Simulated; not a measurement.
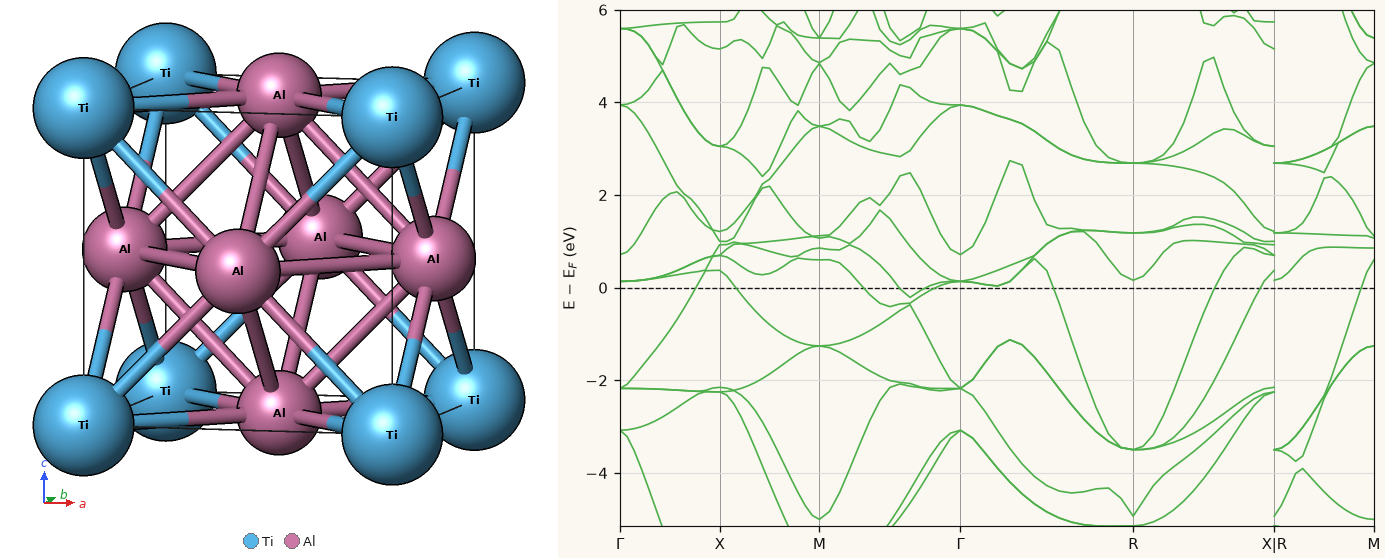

Band structure, beside the structure. Energies are counted from the Fermi level.

This input was run:

```
crystal:
  lattice:
    - [3.9799891745, 0.0, 0.0]
    - [0.0, 3.9799891745, 0.0]
    - [0.0, 0.0, 3.9799891745]
  atoms:
    - { symbol: Ti, position: [0.0, 0.0, 0.0] }
    - { symbol: Al, position: [0.5, 0.5, 0.0] }
    - { symbol: Al, position: [0.5, 0.0, 0.5] }
    - { symbol: Al, position: [0.0, 0.5, 0.5] }
basis:
  ecutwfc: 420
kpoints:
  mp_grid: { grid: [12, 12, 12] }
  band_path:
    path:
      - [[0.0, 0.0, 0.0], [0.0, 0.5, 0.0], [0.5, 0.5, 0.0], [0.0, 0.0, 0.0], [0.5, 0.5, 0.5], [0.0, 0.5, 0.0]]
      - [[0.5, 0.5, 0.5], [0.5, 0.5, 0.0]]
    npoints: 14
hamiltonian:
  xc: pbe
scf:
  occupations: { method: gaussian, width: 0.1 }
  n_extra_bands: 10
output:
  forces: true
  stress: true
  eigenvalues: true
  populations: true
  dos: { projected: true, de: 0.02, nscf_kmesh: { grid: [15, 15, 15] } }
  bader: true
  write_density: true
  write_potential: true
  elf: true
  volumetric_format: npy
```

Launched with:
```bash
dft run input.yaml --threads 1 --pin off --max-ram 2560MiB --backend cpu --events-out ev --progress --plain --runs-dir out
```

**Is there a gap at the Fermi level?**

A metal: 3 bands cross the Fermi level along this path.

**Which levels at R lie nearest to the Fermi level?**

At R the nearest levels lie 3.50 eV below and 0.16 eV above the Fermi level.

The PBE single point behind this (4 atoms in its input) took 29 s of wall time on one thread of Intel Xeon at 2.7 GHz, with a peak memory of 0.41 GiB. The host was shared, and the program was a development build.
